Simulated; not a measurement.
**Zr$_{5}$S$_{12}$: geometry relaxation (part 1 of 4)**

System: Zr$_{5}$S$_{12}$ (slab, 17 atoms in the cell).
Method: DFT PBEsol, scalar-relativistic, plane waves, PAW, spin-polarised.

The structure derives from an entry of the Crystallography Open Database. The input holds or restrains some coordinates. It belongs to a series of runs on one base structure; here: Zr vacancy, atoms relaxed. Figures and captions count atoms from 1; the log counts them from 0 in places.

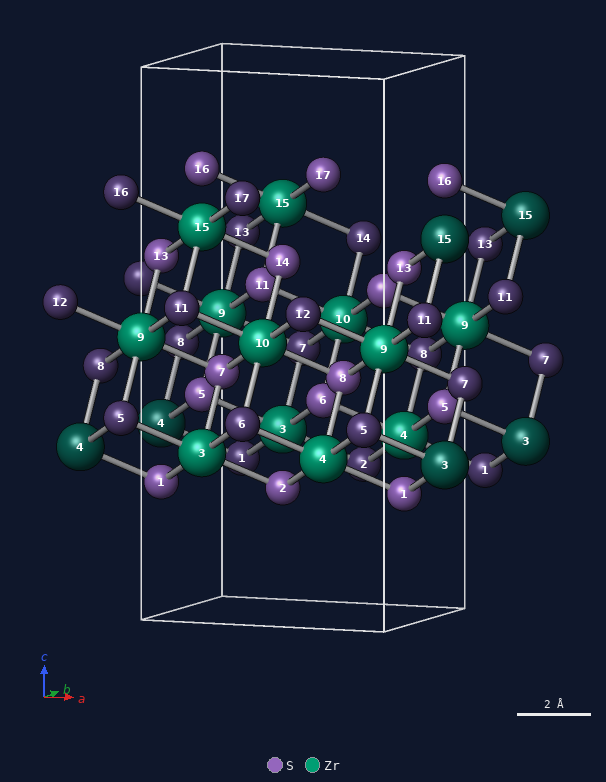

Fig. 1: The input geometry (ball-and-stick view of the cell of the calculation, with the vacuum cut short, seen slightly off an axis; neighbours outside the cell are drawn fainter; atoms are numbered from 1 in the order of the input). An atom can appear more than once, as a periodic image. Near neighbours in the periodic cell (some may lie outside the picture): S has 2 Zr at 2.55 Å; Zr has 5 S at 2.55 Å; S has 3 Zr at 2.55 Å; Zr has 6 S at 2.55 Å; S has 1 Zr at 2.55 Å.

Summary:

- outcome: converged under the restraints of the input
- electrons treated: 132
- free energy: −31280.0325 eV
- work function, top face: 5.57 eV
- work function, bottom face: 6.04 eV
- Fermi energy: −1.512 eV
- gap on the k-point mesh: 0.02 eV by band count, under the smearing
- net moment of the cell: 1.88 μB
- integrated absolute moment: 2.07 μB
- final volume: 1120.52 Å³
- work function (upper face): 5.57 eV
- largest force (length of the vector) at the end, held atoms and coordinates included: 2.177 eV/Å
- hardware: 4 threads of Arm Neoverse V1, 24 GiB of memory available, shared host
- wall time: 22 min (CPU time 86 min)
- peak memory: 2.9 GiB

Input file:
```yaml
crystal:
  lattice:
    - [7.25999808, 0.0, 0.0]
    - [0.0, 5.85, 0.0]
    - [0.0, 0.0, 26.3831235774]
  atoms:
    - { symbol: S, position: [0.0, 0.2492, 0.3411271593] }
    - { symbol: S, position: [0.5, 0.2492, 0.3411271593] }
    - { symbol: Zr, position: [0.25, 0.0, 0.3808453695] }
    - { symbol: Zr, position: [0.75, 0.0, 0.3808453695] }
    - { symbol: S, position: [0.0, 0.7508, 0.4205635797] }
    - { symbol: S, position: [0.5, 0.7508, 0.4205635797] }
    - { symbol: S, position: [0.25, 0.2492, 0.4602817898] }
    - { symbol: S, position: [0.75, 0.2492, 0.4602817898] }
    - { symbol: Zr, position: [0.0, 0.0, 0.5] }
    - { symbol: Zr, position: [0.5, 0.0, 0.5] }
    - { symbol: S, position: [0.25, 0.7508, 0.5397182102] }
    - { symbol: S, position: [0.75, 0.7508, 0.5397182102], spin: 0.5 }
    - { symbol: S, position: [0.0, 0.2492, 0.5794364203], spin: 0.5 }
    - { symbol: S, position: [0.5, 0.2492, 0.5794364203], spin: 0.5 }
    - { symbol: Zr, position: [0.25, 0.0, 0.6191546305] }
    - { symbol: S, position: [0.0, 0.7508, 0.6588728407] }
    - { symbol: S, position: [0.5, 0.7508, 0.6588728407] }
basis:
  ecutwfc: 420.0
  fft_grid_basis: typed
kpoints:
  mp_grid: { grid: [4, 5, 1] }
hamiltonian:
  xc: pbesol
  pseudopotentials: { kind: paw }
scf:
  occupations: { method: gaussian, width: 0.05 }
output:
  forces: true
  eigenvalues: true
  populations: true
efield:
  axis: 3
  dipole_correction: true
  ramp_width: 0.04
magnetization:
  spin_polarized: true
relax:
  adjacent_minimum: "off"
  f_tol: 0.04
  max_steps: 40
  constraints: [{ sites: [0, 1, 2, 3, 4, 5, 6, 7] }]
```

Command:
```bash
dft run input.yaml --threads 4 --pin off --max-ram 8847MiB --backend cpu --events-out ev --progress --plain --runs-dir out
```

Log:
```
Engine: dft, aarch64-unknown-linux-gnu
Pseudopotentials: kind: paw
Pseudopotential: S, paw, valence charge 6, recommended cutoff 420 eV (normal), S.paw
Pseudopotential: Zr, paw, valence charge 12, recommended cutoff 420 eV (normal), Zr.paw
Functional definition: PBEsol
  exchange = pbesol_x
  correlation = pbesol_c
Crystal: 17 atoms, lattice volume = 1120.517 Å³
Basis set: ecut = 420 eV, 21895 PW (Γ), exchange–correlation on 100×80×360 points (8 copies of the dense FFT grid, shifted against one another)
Bands: 84, of which v1, the nominal top of the filled ones, is band 66 counted from 1 (65 counted from 0)
Symmetry: 2 space group operations
k-points: 9 of 20 (time reversal used)
Non-local potential: S, projectors of the file, l = 0: 2, l = 1: 2, l = 2: 2
Non-local potential: Zr, projectors of the file, l = 0: 3, l = 1: 2, l = 2: 2, l = 3: 2
PAW form: soft (Blöchl's): semilocal exchange-correlation on the pseudo side does not see the compensation charge
PAW frozen core: S, regenerated for the run's functional, and the local potential with it (the file was generated under x = pbe(κ = 0.804, μ = 0.2195149727645171), c = pbe(β = 0.06672455060314922))
PAW frozen core: Zr, regenerated for the run's functional, and the local potential with it (the file was generated under x = pbe(κ = 0.804, μ = 0.2195149727645171), c = pbe(β = 0.06672455060314922))
PAW one-centre angular grid: S, 110 points (default); XC on 64 Gauss nodes
PAW one-centre angular grid: Zr, 590 points (default); XC on 64 Gauss nodes
Initial density: superposition of atomic densities (neutral atoms: chi_scale 0, normalization atom)
Starting moments: Σ|m| = 1.5 μB on 3 of 17 sites
Initial wavefunctions: pseudopotential atomic-orbital guess
Functional: x = pbesol(κ = 0.804, μ = 0.12345679012345678), c = pbesol(β = 0.046)
SCF iter   1: F=—  HF=-31279.959601 eV  |F-HF|=—  |Δ(HF+E_count)|=         —  Δρ=1.44e-2 (↑1.39e-2 ↓1.44e-2)  dr2=1.58e1  dr2_m=4.04e-2  M=1.434 μB ∫|m|=1.487 μB  β_m=1.00  ethr=3.10e-3  p=0.000 e·Å  D=1.16e-9 V/Å  ΔV_dip=-0.00 eV  dr2_dipole=4.64e-2  V_vac-E_F(+/−)=7.36/7.36 eV  ⟨swp⟩=6.6  Hψ=6120  notcnv=0  defer=63
Mixer restart at iter 1: flushing history
efield: sawtooth ramp at fractional position 0.9800 (placed from the atoms, in the widest stretch of the axis that holds none; the zero of the levels goes with the place), width 0.0400; the density the first Hamiltonian is built on has a dipole p = 0.000 e·Å; the dipole correction subtracts the counter field D = 1.16e-9 V/Å, which shifts the + side's vacuum level by -0.00 eV against the − side's; the planar-averaged density in the ramp window peaks in size at 3.6e-8 e/Å³
preconditioner: auto → LDOS  [metal: Δε(μ)=0.007 eV  Ē_g=7.398 eV  σ=0.050 eV  W_gap=0.08  n_scr=130 (ndim 8)  ℏωp=10.6 eV  f_vac=0.572  D(μ)=16.73/eV (n_scr^D=84)]
spin=Collinear: LDOS preconditioning applied to the charge; magnetization (m = ρ↑ − ρ↓) channel mixes plain (no charge-response kernel on spin).
SCF iter   2: F=—  HF=-31277.042068 eV  |F-HF|=—  |Δ(HF+E_count)|=    2.92e0  Δρ=7.67e-3 (↑7.50e-3 ↓7.67e-3)  dr2=4.05e0  dr2_m=1.09e-2  M=1.774 μB ∫|m|=1.832 μB  β_m=0.41  ethr=3.10e-3  p=-0.163 e·Å  D=-2.63e-2 V/Å  ΔV_dip=0.69 eV  dr2_dipole=1.64e-1  V_vac-E_F(+/−)=7.17/6.48 eV  ⟨swp⟩=3.0  Hψ=2660  notcnv=0  defer=216
density mixer auto → msr1: a metal under ldos (density of states about μ 0.91 of a free-electron gas's, 130 screened modes)
SCF iter   3: F=—  HF=-31276.480606 eV  |F-HF|=—  |Δ(HF+E_count)|=   5.61e-1  Δρ=3.16e-3 (↑3.16e-3 ↓3.14e-3)  dr2=5.93e-1  dr2_m=1.21e-2  M=2.129 μB ∫|m|=2.212 μB  β_m=0.49  ethr=3.07e-3  p=-0.229 e·Å  D=-3.69e-2 V/Å  ΔV_dip=0.97 eV  dr2_dipole=8.86e-2  V_vac-E_F(+/−)=6.92/5.94 eV  ⟨swp⟩=2.0  Hψ=2228  notcnv=0  defer=216
SCF iter   4: F=—  HF=-31276.467554 eV  |F-HF|=—  |Δ(HF+E_count)|=   1.31e-2  Δρ=1.90e-3 (↑1.90e-3 ↓1.55e-3)  dr2=1.43e-1  dr2_m=1.60e-2  M=2.418 μB ∫|m|=2.523 μB  β_m=0.54  ethr=4.49e-4  p=-0.191 e·Å  D=-3.09e-2 V/Å  ΔV_dip=0.82 eV  dr2_dipole=1.78e-2  V_vac-E_F(+/−)=6.75/5.94 eV  ⟨swp⟩=2.3  Hψ=2059  notcnv=0  defer=216
SCF iter   5: F=—  HF=-31276.553739 eV  |F-HF|=—  |Δ(HF+E_count)|=         —  Δρ=2.73e-3 (↑2.73e-3 ↓2.37e-3)  dr2=7.31e-2  dr2_m=6.13e-2  M=3.137 μB ∫|m|=3.283 μB  β_m=0.54  ethr=1.09e-4  p=-0.161 e·Å  D=-2.60e-2 V/Å  ΔV_dip=0.69 eV  dr2_dipole=2.59e-2  V_vac-E_F(+/−)=6.58/5.90 eV  ⟨swp⟩=2.3  Hψ=2242  notcnv=0  defer=209
SCF iter   6: F=—  HF=-31276.546624 eV  |F-HF|=—  |Δ(HF+E_count)|=   7.11e-3  Δρ=1.46e-3 (↑1.46e-3 ↓1.45e-3)  dr2=3.89e-2  dr2_m=1.98e-2  M=3.199 μB ∫|m|=3.389 μB  β_m=0.77  ethr=5.54e-5  p=-0.132 e·Å  D=-2.13e-2 V/Å  ΔV_dip=0.56 eV  dr2_dipole=1.45e-2  V_vac-E_F(+/−)=6.48/5.92 eV  ⟨swp⟩=2.0  Hψ=2165  notcnv=0  defer=209
SCF iter   7: F=—  HF=-31276.557023 eV  |F-HF|=—  |Δ(HF+E_count)|=   1.04e-2  Δρ=7.46e-4 (↑7.46e-4 ↓6.59e-4)  dr2=7.32e-2  dr2_m=1.62e-3  M=3.262 μB ∫|m|=3.518 μB  β_m=0.58  ethr=2.94e-5  p=-0.096 e·Å  D=-1.55e-2 V/Å  ΔV_dip=0.41 eV  dr2_dipole=2.43e-3  V_vac-E_F(+/−)=6.36/5.95 eV  ⟨swp⟩=2.0  Hψ=2421  notcnv=0  defer=209
SCF iter   8: F=—  HF=-31276.548664 eV  |F-HF|=—  |Δ(HF+E_count)|=   8.36e-3  Δρ=3.14e-4 (↑3.09e-4 ↓3.14e-4)  dr2=6.50e-3  dr2_m=5.50e-4  M=3.271 μB ∫|m|=3.545 μB  β_m=0.57  ethr=2.94e-5  p=-0.088 e·Å  D=-1.42e-2 V/Å  ΔV_dip=0.38 eV  dr2_dipole=1.69e-4  V_vac-E_F(+/−)=6.32/5.94 eV  ⟨swp⟩=2.2  Hψ=2351  notcnv=0  defer=208
SCF iter   9: F=—  HF=-31276.548830 eV  |F-HF|=—  |Δ(HF+E_count)|=   1.66e-4  Δρ=1.33e-4 (↑1.25e-4 ↓1.33e-4)  dr2=4.01e-4  dr2_m=1.39e-4  M=3.271 μB ∫|m|=3.555 μB  β_m=0.66  ethr=4.93e-6  p=-0.081 e·Å  D=-1.31e-2 V/Å  ΔV_dip=0.34 eV  dr2_dipole=4.55e-7  V_vac-E_F(+/−)=6.30/5.95 eV  ⟨swp⟩=2.0  Hψ=2131  notcnv=0  defer=208
SCF iter  10: F=—  HF=-31276.549047 eV  |F-HF|=—  |Δ(HF+E_count)|=   2.17e-4  Δρ=5.97e-5 (↑5.78e-5 ↓5.97e-5)  dr2=1.04e-4  dr2_m=2.78e-5  M=3.272 μB ∫|m|=3.559 μB  β_m=0.66  ethr=3.04e-7  p=-0.081 e·Å  D=-1.31e-2 V/Å  ΔV_dip=0.35 eV  dr2_dipole=7.56e-8  V_vac-E_F(+/−)=6.29/5.95 eV  ⟨swp⟩=2.0  Hψ=2280  notcnv=0  defer=208
SCF iter  11: F=—  HF=-31276.549068 eV  |F-HF|=—  |Δ(HF+E_count)|=   2.11e-5  Δρ=2.89e-5 (↑2.48e-5 ↓2.89e-5)  dr2=1.56e-5  dr2_m=5.75e-6  M=3.275 μB ∫|m|=3.563 μB  β_m=0.67  ethr=7.90e-8  p=-0.080 e·Å  D=-1.29e-2 V/Å  ΔV_dip=0.34 eV  dr2_dipole=1.48e-7  V_vac-E_F(+/−)=6.29/5.95 eV  ⟨swp⟩=2.1  Hψ=2465  notcnv=0  defer=208
SCF iter  12: F=-31276.549075 eV  HF=-31276.549076 eV  |F-HF|=1.63e-6  |Δ(HF+E_count)|=   8.14e-6  Δρ=1.26e-5 (↑7.15e-6 ↓1.26e-5)  dr2=4.60e-6  dr2_m=6.71e-7  M=3.276 μB ∫|m|=3.565 μB  ethr=1.18e-8  p=-0.080 e·Å  D=-1.29e-2 V/Å  ΔV_dip=0.34 eV  dr2_dipole=5.43e-7  V_vac-E_F(+/−)=6.29/5.95 eV  ⟨swp⟩=11.7  Hψ=8007  notcnv=0
SCF 1 converged in 12 iterations: F = -31276.549075 eV  dr2 = 4.60e-6
  greatest PAW one-centre occupation: 0.996 electrons in one spin orbital (limit 2), on the Zr atom at site 14 (counted from 0), in its partial waves of l = 0
relax step   1: F+E_penalty+E_count = -31276.54907464 eV  Δ(F+E_penalty+E_count) = +0.000e0 eV  max|allowed force component| = 1.060e0 eV/Å  Δτ_max = 0.0000 Å  (12 SCF iters, dr2 threshold 4.00e-5 eV, accepted)
Initial density: handed on by an earlier stage of this run
Starting moments: Σ|m| = 1.5 μB on 3 of 17 sites; this step starts from the density that it was given
Initial wavefunctions: those handed on with the density
iter 1 solved again at ethr=7.08e-4 eV; its pass at ethr=3.10e-3 eV (dr2=9.34e-1 eV) is discarded
SCF iter   1: F=—  HF=-31276.998270 eV  |F-HF|=—  |Δ(HF+E_count)|=         —  Δρ=3.63e-3 (↑3.49e-3 ↓3.63e-3)  dr2=9.84e-1  dr2_m=3.83e-2  M=2.872 μB ∫|m|=3.244 μB  β_m=1.00  ethr=7.08e-4  p=-0.080 e·Å  D=-1.29e-2 V/Å  ΔV_dip=0.34 eV  dr2_dipole=3.27e-2  V_vac-E_F(+/−)=6.39/6.05 eV  ⟨swp⟩=1.0  Hψ=5250  notcnv=0  defer=177
efield: sawtooth ramp at fractional position 0.9800 (handed on by an earlier solve), width 0.0400; the density the first Hamiltonian is built on has a dipole p = -0.080 e·Å; the dipole correction subtracts the counter field D = -1.29e-2 V/Å, which shifts the + side's vacuum level by +0.34 eV against the − side's; the planar-averaged density in the ramp window peaks in size at 5.7e-8 e/Å³
preconditioner: auto → LDOS  [metal: Δε(μ)=0.001 eV  Ē_g=6.875 eV  σ=0.050 eV  W_gap=0.01  n_scr=130 (ndim 8)  ℏωp=10.6 eV  f_vac=0.595  D(μ)=9.10/eV (n_scr^D=34)]
spin=Collinear: LDOS preconditioning applied to the charge; magnetization (m = ρ↑ − ρ↓) channel mixes plain (no charge-response kernel on spin).
SCF iter   2: F=—  HF=-31276.941796 eV  |F-HF|=—  |Δ(HF+E_count)|=   5.65e-2  Δρ=2.04e-3 (↑2.04e-3 ↓1.81e-3)  dr2=2.17e-1  dr2_m=6.06e-3  M=2.659 μB ∫|m|=2.984 μB  β_m=0.40  ethr=7.08e-4  p=-0.081 e·Å  D=-1.31e-2 V/Å  ΔV_dip=0.34 eV  dr2_dipole=7.87e-3  V_vac-E_F(+/−)=6.38/6.03 eV  ⟨swp⟩=2.2  Hψ=2020  notcnv=0  defer=191
density mixer auto → msr1: a metal under ldos (density of states about μ 1.00 of a free-electron gas's, 130 screened modes)
SCF iter   3: F=—  HF=-31276.904429 eV  |F-HF|=—  |Δ(HF+E_count)|=   3.74e-2  Δρ=9.70e-4 (↑9.70e-4 ↓7.51e-4)  dr2=2.64e-2  dr2_m=2.56e-3  M=2.626 μB ∫|m|=2.916 μB  β_m=0.53  ethr=1.64e-4  p=-0.091 e·Å  D=-1.47e-2 V/Å  ΔV_dip=0.39 eV  dr2_dipole=1.82e-3  V_vac-E_F(+/−)=6.41/6.02 eV  ⟨swp⟩=2.0  Hψ=2287  notcnv=0  defer=197
SCF iter   4: F=—  HF=-31276.901998 eV  |F-HF|=—  |Δ(HF+E_count)|=   2.43e-3  Δρ=5.69e-4 (↑5.15e-4 ↓5.69e-4)  dr2=2.74e-3  dr2_m=2.51e-3  M=2.754 μB ∫|m|=3.015 μB  β_m=0.70  ethr=2.00e-5  p=-0.104 e·Å  D=-1.67e-2 V/Å  ΔV_dip=0.44 eV  dr2_dipole=4.37e-5  V_vac-E_F(+/−)=6.46/6.02 eV  ⟨swp⟩=2.0  Hψ=2156  notcnv=0  defer=197
SCF iter   5: F=—  HF=-31276.907042 eV  |F-HF|=—  |Δ(HF+E_count)|=         —  Δρ=3.65e-4 (↑3.08e-4 ↓3.65e-4)  dr2=1.83e-3  dr2_m=9.83e-4  M=2.857 μB ∫|m|=3.112 μB  β_m=0.70  ethr=2.07e-6  p=-0.106 e·Å  D=-1.72e-2 V/Å  ΔV_dip=0.45 eV  dr2_dipole=3.59e-4  V_vac-E_F(+/−)=6.48/6.02 eV  ⟨swp⟩=2.0  Hψ=2354  notcnv=0  defer=197
Mixer restart at iter 5: flushing history
SCF iter   6: F=—  HF=-31276.907701 eV  |F-HF|=—  |Δ(HF+E_count)|=   6.59e-4  Δρ=2.47e-4 (↑2.18e-4 ↓2.47e-4)  dr2=1.05e-3  dr2_m=4.73e-4  M=2.894 μB ∫|m|=3.150 μB  β_m=0.85  ethr=1.39e-6  p=-0.106 e·Å  D=-1.71e-2 V/Å  ΔV_dip=0.45 eV  dr2_dipole=2.39e-4  V_vac-E_F(+/−)=6.48/6.02 eV  ⟨swp⟩=2.0  Hψ=2313  notcnv=0  defer=197
SCF iter   7: F=—  HF=-31276.908029 eV  |F-HF|=—  |Δ(HF+E_count)|=   3.28e-4  Δρ=1.62e-4 (↑1.42e-4 ↓1.62e-4)  dr2=1.18e-3  dr2_m=1.75e-4  M=2.926 μB ∫|m|=3.184 μB  β_m=0.92  ethr=7.95e-7  p=-0.105 e·Å  D=-1.69e-2 V/Å  ΔV_dip=0.45 eV  dr2_dipole=2.03e-4  V_vac-E_F(+/−)=6.47/6.02 eV  ⟨swp⟩=2.0  Hψ=2211  notcnv=0  defer=197
SCF iter   8: F=—  HF=-31276.908074 eV  |F-HF|=—  |Δ(HF+E_count)|=   4.48e-5  Δρ=6.25e-5 (↑6.25e-5 ↓6.01e-5)  dr2=3.93e-4  dr2_m=7.57e-6  M=2.967 μB ∫|m|=3.232 μB  β_m=0.76  ethr=7.95e-7  p=-0.101 e·Å  D=-1.64e-2 V/Å  ΔV_dip=0.43 eV  dr2_dipole=1.59e-7  V_vac-E_F(+/−)=6.46/6.03 eV  ⟨swp⟩=2.0  Hψ=2278  notcnv=0  defer=197
iter 9 did not close the SCF: its close was put off for a magnetic moment that had not settled (scf_convergence_deferred on its scf_iter line)
SCF iter   9: F=-31276.907996 eV  HF=-31276.908015 eV  |F-HF|=1.86e-5  |Δ(HF+E_count)|=   5.93e-5  Δρ=2.58e-5 (↑2.58e-5 ↓2.55e-5)  dr2=3.83e-5  dr2_m=3.50e-6  M=2.970 μB ∫|m|=3.237 μB  β_m=0.74  ethr=5.32e-8  p=-0.101 e·Å  D=-1.63e-2 V/Å  ΔV_dip=0.43 eV  dr2_dipole=1.23e-7  V_vac-E_F(+/−)=6.46/6.03 eV  ⟨swp⟩=11.6  Hψ=7708  notcnv=0
SCF iter  10: F=-31276.908009 eV  HF=-31276.908020 eV  |F-HF|=1.02e-5  |Δ(HF+E_count)|=   5.03e-6  Δρ=1.08e-5 (↑9.84e-6 ↓1.08e-5)  dr2=1.16e-5  dr2_m=3.39e-7  M=2.969 μB ∫|m|=3.236 μB  ethr=2.90e-8  p=-0.101 e·Å  D=-1.63e-2 V/Å  ΔV_dip=0.43 eV  dr2_dipole=1.99e-6  V_vac-E_F(+/−)=6.46/6.03 eV  ⟨swp⟩=4.0  Hψ=4918  notcnv=0
SCF 2 converged in 10 iterations: F = -31276.908009 eV  dr2 = 1.16e-5
relax step   2: F+E_penalty+E_count = -31276.90800947 eV  Δ(F+E_penalty+E_count) = -3.589e-1 eV  max|allowed force component| = 6.390e-1 eV/Å  Δτ_max = 0.1944 Å  (10 SCF iters, dr2 threshold 7.02e-5 eV, accepted)
[... from here on the SCF iterations and repeated set-up lines of each step are left out, up to the last step ...]
SCF 3 converged in 9 iterations: F = -31276.954730 eV  dr2 = 9.74e-7
relax step   3: F+E_penalty+E_count = -31276.95472975 eV  Δ(F+E_penalty+E_count) = -4.672e-2 eV  max|allowed force component| = 3.131e-1 eV/Å  Δτ_max = 0.0601 Å  (9 SCF iters, dr2 threshold 2.55e-5 eV, accepted)
SCF 4 converged in 12 iterations: F = -31276.991495 eV  dr2 = 2.96e-6
relax step   4: F+E_penalty+E_count = -31276.99149532 eV  Δ(F+E_penalty+E_count) = -3.677e-2 eV  max|allowed force component| = 1.525e-1 eV/Å  Δτ_max = 0.1465 Å  (12 SCF iters, dr2 threshold 2.35e-5 eV, accepted)
SCF 5 converged in 15 iterations: F = -31277.076273 eV  dr2 = 3.20e-7
relax step   5: F+E_penalty+E_count = -31277.07627306 eV  Δ(F+E_penalty+E_count) = -8.478e-2 eV  max|allowed force component| = 7.637e-1 eV/Å  Δτ_max = 0.1954 Å  (15 SCF iters, dr2 threshold 5.52e-6 eV, accepted)
SCF 6 converged in 13 iterations: F = -31277.542836 eV  dr2 = 3.09e-6
relax step   6: F+E_penalty+E_count = -31277.54283592 eV  Δ(F+E_penalty+E_count) = -4.666e-1 eV  max|allowed force component| = 1.624e0 eV/Å  Δτ_max = 0.1947 Å  (13 SCF iters, dr2 threshold 1.00e-4 eV, accepted)
SCF 7 converged in 10 iterations: F = -31277.940442 eV  dr2 = 1.09e-5
relax step   7: F+E_penalty+E_count = -31277.94044231 eV  Δ(F+E_penalty+E_count) = -3.976e-1 eV  max|allowed force component| = 2.215e0 eV/Å  Δτ_max = 0.2000 Å  (10 SCF iters, dr2 threshold 1.00e-4 eV, accepted)
SCF 8 converged in 9 iterations: F = -31278.934532 eV  dr2 = 5.49e-6
relax step   8: F+E_penalty+E_count = -31278.93453158 eV  Δ(F+E_penalty+E_count) = -9.941e-1 eV  max|allowed force component| = 2.470e0 eV/Å  Δτ_max = 0.1946 Å  (9 SCF iters, dr2 threshold 1.00e-4 eV, accepted)
SCF 9 converged in 10 iterations: F = -31279.777493 eV  dr2 = 1.27e-5
relax step   9: F+E_penalty+E_count = -31279.77749266 eV  Δ(F+E_penalty+E_count) = -8.430e-1 eV  max|allowed force component| = 1.419e0 eV/Å  Δτ_max = 0.1950 Å  (10 SCF iters, dr2 threshold 1.00e-4 eV, accepted)
SCF 10 converged in 8 iterations: F = -31279.934231 eV  dr2 = 1.90e-6
relax step  10: F+E_penalty+E_count = -31279.93423139 eV  Δ(F+E_penalty+E_count) = -1.567e-1 eV  max|allowed force component| = 7.650e-1 eV/Å  Δτ_max = 0.2000 Å  (8 SCF iters, dr2 threshold 1.00e-4 eV, accepted)
SCF 11 converged in 7 iterations: F = -31279.997092 eV  dr2 = 3.86e-5
relax step  11: F+E_penalty+E_count = -31279.99709164 eV  Δ(F+E_penalty+E_count) = -6.286e-2 eV  max|allowed force component| = 4.948e-1 eV/Å  Δτ_max = 0.1923 Å  (7 SCF iters, dr2 threshold 1.00e-4 eV, accepted)
SCF 12 converged in 7 iterations: F = -31280.013147 eV  dr2 = 2.84e-5
```
